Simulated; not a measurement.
A series of calculations on BeCo

Part 1: One mode

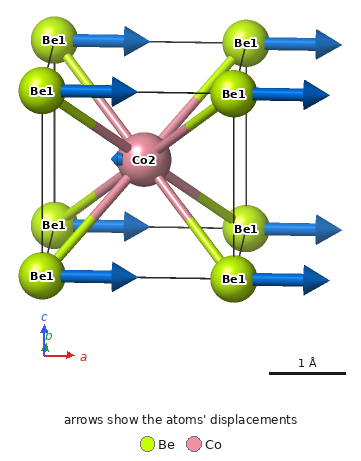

One vibrational mode of solid BeCo relaxed at 5 GPa at the zone centre. The blue arrows give the relative displacements of the atoms. A ball-and-stick model of the cell of the calculation, seen from a free direction.

These are results of DFT PBEsol, scalar-relativistic, plane waves, PAW, not measurements.

Input file:
```yaml
crystal:
  lattice:
    - [2.5471182805, 0.0, 0.0]
    - [0.0, 2.5471182805, 0.0]
    - [0.0, 0.0, 2.5471182805]
  atoms:
    - { symbol: Be, position: [0.0, 0.0, 0.0] }
    - { symbol: Co, position: [0.5, 0.5, 0.5], spin: 0.36 }
basis:
  ecutwfc: 420
kpoints:
  mp_grid: { grid: [16, 16, 16] }
hamiltonian:
  xc: pbesol
scf:
  occupations: { method: gaussian, width: 0.2 }
output:
  eigenvalues: true
  populations: true
magnetization:
  spin_polarized: true
phonons:
  method: dfpt
  eigenvectors: true
```

Command:
```bash
dft run input.yaml --threads 1 --pin off --max-ram 3072MiB --backend cpu --events-out ev --progress --plain --runs-dir out
```

The frequencies depend somewhat on the k-mesh and the smearing.

**Give the symmetry, activity and frequency of this mode.**

This is the T₁u mode (triply degenerate; one member of the set is drawn) at 560 cm⁻¹, the only optical level, infrared-active by symmetry. The Be sublattice moves against the Co sublattice, along a; the kinetic energy is shared as Be 87 %, Co 13 %. In this calculation the crystal has no gap, so free carriers would screen its infrared response.

Part 2: One mode

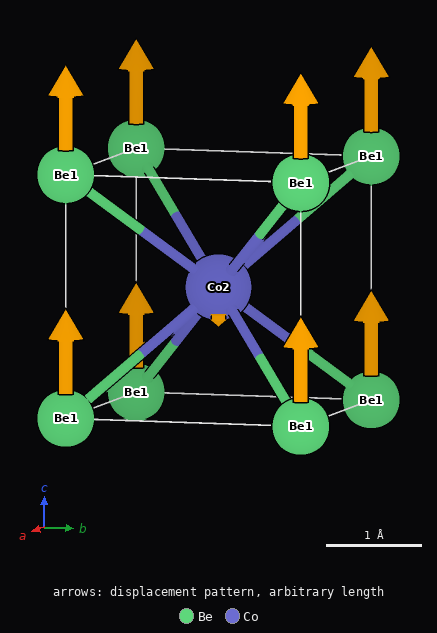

One vibrational mode of solid BeCo at 1.02 times its rest volume at the zone centre. The orange arrows are the displacements of the atoms (eigenvector over the root of the mass), of arbitrary overall length and sign. Style: ball-and-stick. Shown: the cell of the calculation, slightly off an axis.

These are results of DFT PBEsol, scalar-relativistic, plane waves, PAW, not measurements. Settings: plane-wave cutoff 420 eV; k-point mesh 16 × 16 × 16; occupations gaussian; smearing width 0.2 eV; collinear spin.

The frequencies depend somewhat on the k-mesh and the smearing.

Question: Describe the mode and give its frequency.

Answer: This is the T₁u mode (triply degenerate; one member of the set is drawn) at 15.8 THz, the only optical level, infrared-active by symmetry. The Be sublattice moves against the Co sublattice, along c; the kinetic energy is shared as Be 87 %, Co 13 %. In this calculation the crystal has no gap, so free carriers would screen its infrared response.

Part 3: Softest mode

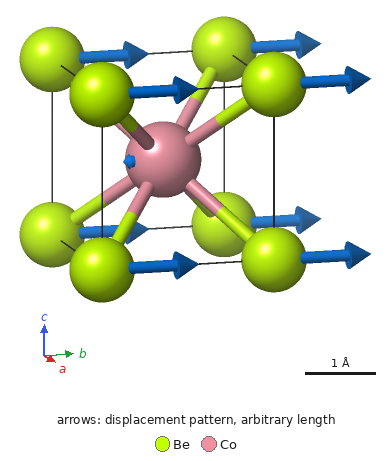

The lowest optical mode of solid BeCo, space group Pm-3m (No. 221), at the zone centre. The blue arrows give the relative displacements of the atoms. The picture is a ball-and-stick view of the cell of the calculation, seen slightly off an axis.

Computed with DFT PBEsol, scalar-relativistic, plane waves, PAW. Set-up: plane-wave cutoff 420 eV; k-point mesh 16 × 16 × 16; occupations gaussian; smearing width 0.2 eV; collinear spin.

The frequencies depend somewhat on the k-mesh and the smearing.

Q: Is the structure stable against all modes at this point?

A: Yes: this softest mode has a real frequency, and so have all others here. That speaks for this wave vector alone: the rest of the zone isn't judged here. This is the T₁u mode (triply degenerate; one member of the set is drawn) at 67.2 meV, the only optical level, infrared-active by symmetry. The Be sublattice moves against the Co sublattice, along b; the kinetic energy is shared as Be 87 %, Co 13 %. In this calculation the crystal has no gap, so free carriers would screen its infrared response.

Part 4: Softest mode

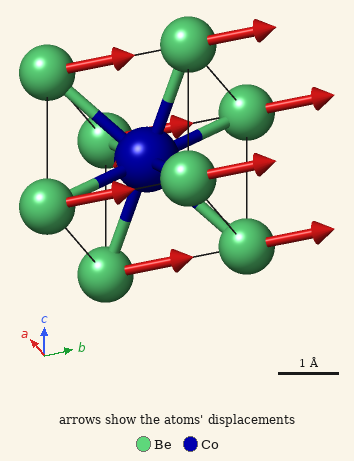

The lowest optical mode of crystalline BeCo at 0.98 times its rest volume, space group Pm-3m (No. 221), at the zone centre. The red arrows give the relative displacements of the atoms. The picture is a ball-and-stick view of the cell of the calculation, seen from a free direction.

Computed with an electronic-structure code, DFT PBEsol, scalar-relativistic, plane waves, PAW.

Input
```yaml
crystal:
  lattice:
    - [2.5490385911, 0.0, 0.0]
    - [0.0, 2.5490385911, 0.0]
    - [0.0, 0.0, 2.5490385911]
  atoms:
    - { symbol: Be, position: [0.0, 0.0, 0.0] }
    - { symbol: Co, position: [0.5, 0.5, 0.5], spin: 0.37 }
basis:
  ecutwfc: 420
kpoints:
  mp_grid: { grid: [16, 16, 16] }
hamiltonian:
  xc: pbesol
scf:
  occupations: { method: gaussian, width: 0.2 }
output:
  eigenvalues: true
  populations: true
magnetization:
  spin_polarized: true
phonons:
  method: dfpt
  eigenvectors: true
```

Command:
```bash
dft run input.yaml --threads 1 --pin off --max-ram 3072MiB --backend cpu --events-out ev --progress --plain --runs-dir out
```

The frequencies depend somewhat on the k-mesh and the smearing.

Is the structure stable against all modes at this point?

Answer. Yes: this softest mode has a real frequency, and so have all others here. That speaks for this wave vector alone: the rest of the zone isn't judged here. This is the T₁u mode (triply degenerate; one member of the set is drawn) at 558 cm⁻¹, the only optical level, infrared-active by symmetry. The Be sublattice moves against the Co sublattice, along b; the kinetic energy is shared as Be 87 %, Co 13 %. In this calculation the crystal has no gap, so free carriers would screen its infrared response.

Cost: 4 timed runs behind this (PBEsol phonon) took 59 to 97 s of wall time each, on one thread of Arm Neoverse N1 or Arm Neoverse V1. The hosts were shared, and the program was a development build.
